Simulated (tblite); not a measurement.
## Single-point calculation of CaC2

System: CaC2 (Immm, 3 atoms in the cell).
Method: GFN2-xTB tight binding on a periodic cluster of cells at the zone centre (tblite 0.8.0).

The structure derives from a Materials Project entry. The geometry comes from this level: r2SCAN (a point of a series of volumes). It belongs to a series of runs on one base structure; here: volume +12%.

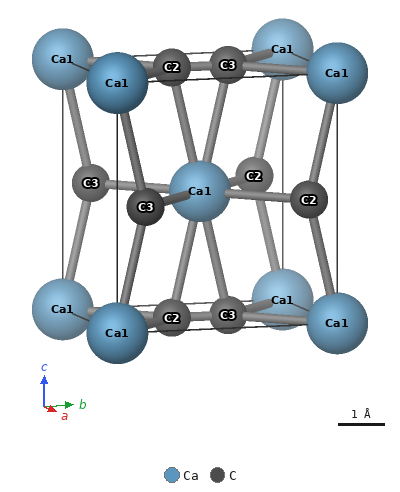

**Figure 1.** The structure as given in the input (ball-and-stick view of the cell 2 times as large as that of the calculation, set on its symmetry axes, seen slightly off an axis; atoms are numbered from 1 in the order of the input). Near neighbours in the crystal (not all of them lie inside the picture): Ca has 8 C at 2.72 to 2.84 Å; C has 1 C at 1.30 Å and 4 Ca at 2.72 to 2.84 Å.

Results in brief

```csv
quantity,value
outcome,converged
space group (tolerance 0.01 Å),Immm (71)
electrons treated,10
total energy,−126.4345 eV
band gap,1.71 eV
pressure,−10.42 GPa
hardware,"1 thread of Arm Neoverse V1, 24 GiB of memory available, shared host"
wall time,6.5 s
peak memory,0.12 GiB
```

Input file
```python
import json
from ase import Atoms
from ase.build import make_supercell
from ase.units import Bohr, GPa, Hartree
from tblite.interface import Calculator

atoms = Atoms(['Ca', 'C', 'C'],
              cell=[[-1.96208, 2.529127, 2.767545], [1.96208, -2.529127, 2.767545], [1.96208, 2.529127, -2.767545]],
              scaled_positions=[[-0.0, 0.0, 0.0], [0.371821, 0.5, 0.871821], [0.628179, 0.5, 0.128179]],
              pbc=True)
cluster = make_supercell(atoms, [[0, 3, 3], [2, 0, 2], [2, 2, 0]])
calc = Calculator('GFN2-xTB', cluster.numbers, cluster.positions / Bohr, lattice=cluster.cell[:] / Bohr, periodic=cluster.pbc)
calc.set('temperature', 0.02 / Hartree)
calc.set('max-iter', 150)
res = calc.singlepoint()
levels = res.get('orbital-energies') * Hartree
nv = round(res.get('orbital-occupations').sum() / 2)
cells = len(cluster) // len(atoms)
out = {'energy_per_cell': res.get('energy') * Hartree / cells, 'homo': levels[nv - 1], 'lumo': levels[nv],
       'stress': (-res.get('virial') * Hartree / cluster.get_volume() / GPa).tolist(), 'charges': res.get('charges')[:len(atoms)].tolist(), 'electrons': 2 * nv / cells}
json.dump(out, open('results.json', 'w'))
for key, value in out.items():
    print(key, value)
```

Launch command:
```bash
python run.py
```

What the program printed
```
------------------------------------------------------------
  cycle        total energy    energy error   density error
------------------------------------------------------------
      1     -98.37708596391  -9.9907607E+01   5.5123137E-01
      2     -109.9054840534  -1.1528398E+01   3.0826403E-01
      3     -110.5783101831  -6.7282613E-01   1.8369262E-01
      4     -111.4272741462  -8.4896396E-01   1.7207354E-01
      5     -110.5840662923   8.4320785E-01   3.2703186E-01
      6     -111.4888930739  -9.0482678E-01   3.6889845E-02
      7     -111.3756407380   1.1325234E-01   6.4998392E-02
      8     -111.3549178901   2.0722848E-02   6.7606312E-02
      9     -111.4740600220  -1.1914213E-01   3.5496301E-02
     10     -111.5094522931  -3.5392271E-02   8.7976290E-03
     11     -111.5124566354  -3.0043422E-03   3.9900986E-03
     12     -111.5126318842  -1.7524879E-04   4.0840032E-03
     13     -111.5131128517  -4.8096750E-04   1.5992043E-03
     14     -111.5131681405  -5.5288861E-05   1.0150610E-03
     15     -111.5131918983  -2.3757772E-05   6.3364769E-04
     16     -111.5132042332  -1.2334867E-05   2.7466832E-04
     17     -111.5132063877  -2.1545611E-06   1.2831712E-04
     18     -111.5132068245  -4.3672242E-07   6.7327742E-05
     19     -111.5132068006   2.3846454E-08   7.1759528E-05
     20     -111.5132069581  -1.5746394E-07   2.7433374E-05
     21     -111.5132069758  -1.7727004E-08   1.5827329E-05
------------------------------------------------------------

 total:                                   5.914 sec
energy_per_cell -126.4345384097295
homo -10.423321440094139
lumo -8.716766441567106
stress [[-6.529545926603414, 1.2431795262347061e-06, 3.4446171191868893e-06], [1.2431795260062632e-06, -19.86352098852857, 1.9721250756628847e-06], [3.444617119148886e-06, 1.972125075627265e-06, -4.864359506718995]]
charges [0.4383427699714819, -0.2191628265309047, -0.21916929687566244]
electrons 10.0
```
